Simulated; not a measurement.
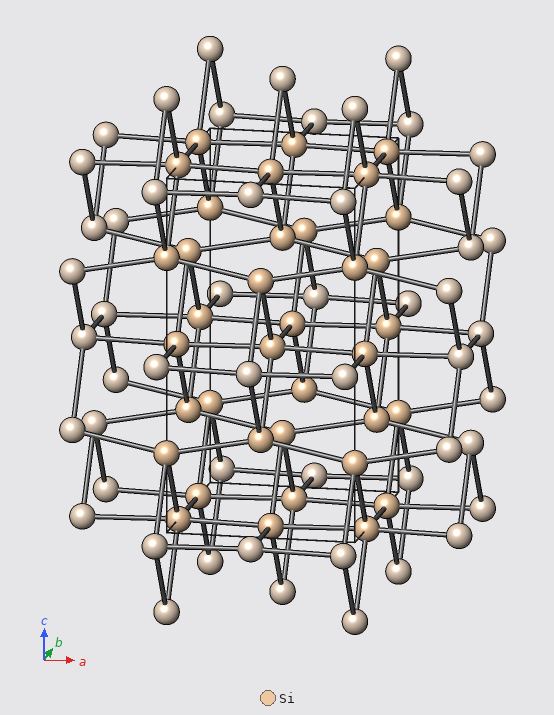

Shown here is a ball-and-stick view of the crystal, taken slightly off an axis. Atoms at the boundary of the conventional unit cell (the box) are drawn once for each face, edge or corner they touch. Every bond is drawn to its end, so some atoms lie outside the box, in fainter colours.

Si, space group Fmmm (No. 69), a = 4.90 Å, b = 5.34 Å, c = 9.30 Å, α = 90.00°, β = 90.00°, γ = 90.00°.

Computational set-up: unnamed code, DFT r2SCAN, scalar-relativistic, plane waves, PAW, E_cut = 500 eV, k-points about 0.12 Å⁻¹ apart, Gaussian smearing of 0.15 eV, no spin polarisation.

### Classify it as metallic or gapped, with the value.

No gap: in this calculation bands cross the Fermi level.

### How far is the cell from zero pressure?

The computed pressure is 0.0 GPa, close to zero.

It derives from a structure listed in the Materials Project. Earlier steps of the study, as a rule a relaxation of our own, may have changed the cell and positions, so they can lie some per cent off the listed ones. It was run through an electronic-structure code as a DFT input.

Run time: the r2SCAN single point behind this (4 atoms in its input) took 3.8 min of wall time on one thread of AMD EPYC (Zen 3), with a peak memory of 0.94 GiB. The command was `dft run input.yaml --threads 1 --pin off --max-ram 2560MiB --backend cpu --events-out ev --progress --plain --runs-dir out`. The host was shared, and the program was a development build.
